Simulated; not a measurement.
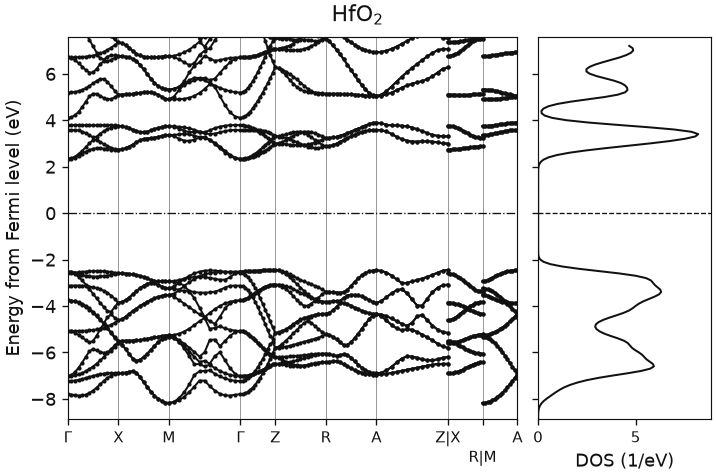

Band structure and density of states of HfO2, space group P4_2/nmc, 6 atoms in the cell (a = 3.558 Å, c = 5.172 Å (tetragonal axes)). Computed with an electronic-structure code: PBE, built-in PAW, no spin polarisation, no spin-orbit coupling, 8×8×5 k mesh, 420 eV cutoff, Fermi-Dirac smearing of 0.05 eV. Energies are counted from the Fermi level. The DOS curve is built from the levels of the k mesh with Gaussians 0.55 eV wide, which also blur the band edges; ripples of that width can come from the mesh.

The material is gapped. The gap along this path is 4.77 eV and indirect, from the valence-band top at Z to the conduction-band bottom at Γ; the smallest direct gap is 4.84 eV, at Γ. At A the top valence band lies only 0.01 eV lower. Two bands meet at the valence-band top at Z: it is doubly degenerate (spin aside). The top valence band spans 1.0 eV and the lowest conduction band 1.3 eV. The direct gaps are 5.32 eV at X, 6.30 eV at M and 5.44 eV at Z.

Spin-orbit coupling is left out, which matters for Hf. LDA, GGA and most meta-GGA functionals understate gaps. The cell is at 10 GPa in this functional. The usual form of HfO2 is monoclinic.

The PBE band structure behind this (6 atoms in its input) took 12 s of wall time on 2 threads of AMD EPYC 7R43 (Zen 3), with a peak memory of 0.5 GiB. Launch command: `dft run input.yaml --threads 2 --pin off --max-ram 5632MiB --backend cpu --events-out ev --progress --plain --runs-dir out`. The host was shared with other jobs. The program was a development build.
